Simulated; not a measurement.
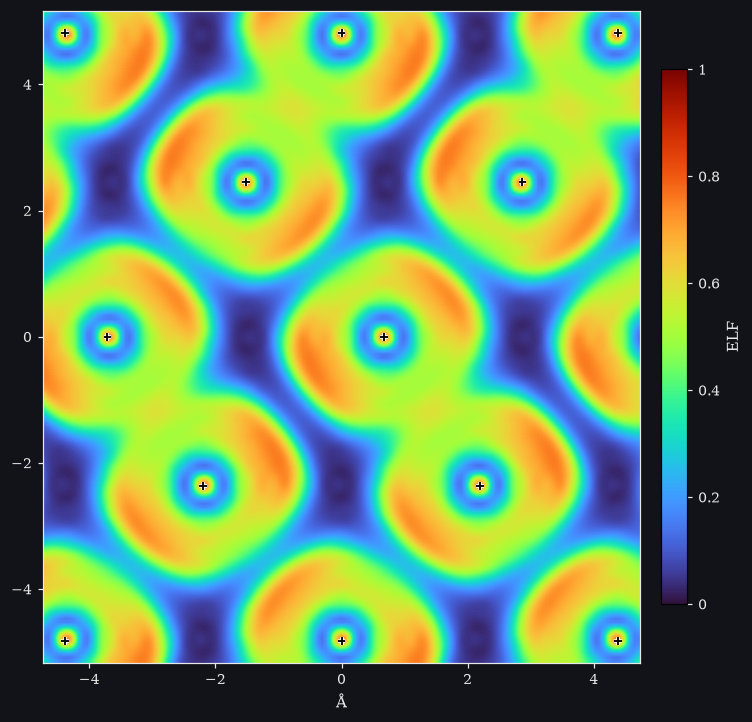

The ELF on a plane through atoms (crosses mark nuclei in the plane).

Theory: DFT PBEsol, scalar-relativistic, plane waves, PAW.

Candidates:
A. I, a = 7.50 Å, b = 4.39 Å, c = 9.64 Å, α = 90.00°, β = 90.00°, γ = 90.00°. Space group Cmce.
B. Na₂Ti₂Sb₂O, a = 4.15 Å, b = 4.15 Å, c = 16.56 Å, α = 90.00°, β = 90.00°, γ = 90.00°. Space group I4/mmm; computed pressure about −2 GPa in this cell; computed without spin polarisation.

Which system is this?

Answer. Candidate A: I on the (100) plane of the conventional cell, which holds I. I–I (2.81 Å): the ELF reaches about 0.60 near the midpoint.

Of two timed runs behind this, the shorter needed 99 s of wall time and the longer 1.8 min, on one thread of Arm Neoverse V2 or Intel Xeon 6975P-C (Granite Rapids). Shared hosts; development build.
